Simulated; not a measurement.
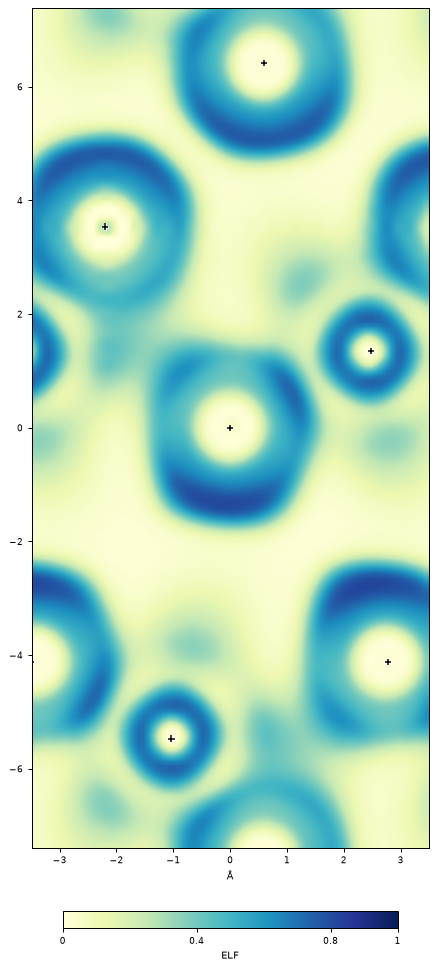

The ELF on a plane through atoms (crosses mark nuclei in the plane).

Method: DFT PBE+D3(BJ), scalar-relativistic, plane waves, PAW.

Candidates:
A. Te2W, a = 3.50 Å, b = 6.28 Å, c = 14.07 Å, α = 90.00°, β = 90.00°, γ = 90.00°. Space group Pmn2₁.
B. WS2 (slab), a = 3.16 Å, b = 3.16 Å, c = 32.30 Å, α = 90.00°, β = 90.00°, γ = 120.00°. 

Which candidate gave the map?

Candidate A: Te2W on the (100) plane of the conventional cell, which holds Te and W. Te–W (2.82 Å): the ELF peaks at about 0.75 between the atoms.

Timing: of two timed runs behind this, the shorter needed 23 s of wall time and the longer 42 s, on 1 to 8 threads of Intel Xeon 6975P-C (Granite Rapids) or Intel Xeon Platinum 8375C (Ice Lake). Shared hosts; development build.
